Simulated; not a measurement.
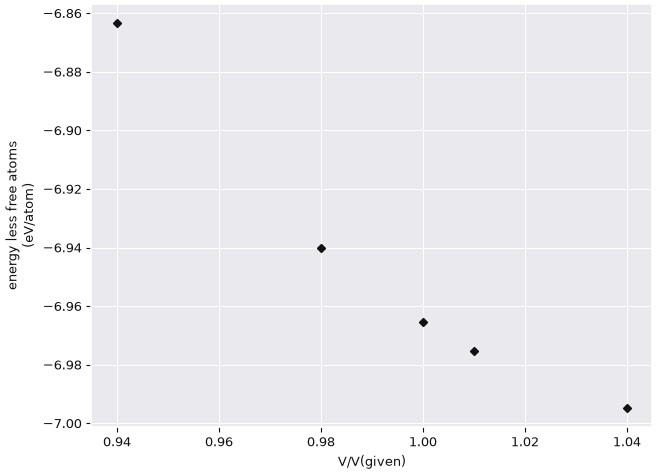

The figure shows the energy less free atoms against V/V(given).

How it was computed, with an electronic-structure code: periodic Kohn-Sham DFT of a crystal at fixed atoms, scaled to the stated factor times the given cell; pressure positive in compression, energy less spherical unpolarised free atoms. Level: PBE.

**For which of these solids was it computed?**
A. CdTe, P6_3mc (No. 186), 35.3 Å³/atom
B. Sr, Pm-3m (No. 221), 57.1 Å³/atom
C. BaTiO₃, R3m (No. 160), 12.8 Å³/atom
D. TaS₂, P-3m1 (No. 164), 19.0 Å³/atom

D, TaS₂: energy less free atoms from −6.9947 eV/atom to −6.8633 eV/atom. The others give: BaTiO₃, energy less free atoms from −7.8253 eV/atom to −7.7671 eV/atom, V0 13.23 Å³/atom, B0 157 GPa; Sr, energy less free atoms from −1.2299 eV/atom to −1.2248 eV/atom, V0 57.24 Å³/atom, B0 7 GPa; CdTe, energy less free atoms from −2.3975 eV/atom to −2.3647 eV/atom.

For BaTiO₃, limits of the calculation: no spin-orbit coupling on heavy atoms; the atomic fractions, and in a volume scan the shape, are frozen while scaling, which makes layered, chain and framework solids too stiff.

For CdTe, limits of the calculation: no spin-orbit coupling on heavy atoms; the atomic fractions, and in a volume scan the shape, are frozen while scaling, which makes layered, chain and framework solids too stiff.

For TaS₂, limits of the calculation: no spin-orbit coupling on heavy atoms; the volumes run don't bracket the minimum of the energy, so any equilibrium value is extrapolated; the atomic fractions, and in a volume scan the shape, are frozen while scaling, which makes layered, chain and framework solids too stiff.

Timing: 23 timed runs behind this took 4.2 s to 2.6 min of wall time each (median 2.4 min), on 1 to 2 threads of Arm Neoverse V1 or Arm Neoverse V2. Launch command of the longest: `dft run input.yaml --threads 2 --pin off --max-ram 6144MiB --backend cpu --events-out ev --progress --plain --runs-dir out`. The hosts were shared with other jobs. The program was a development build.
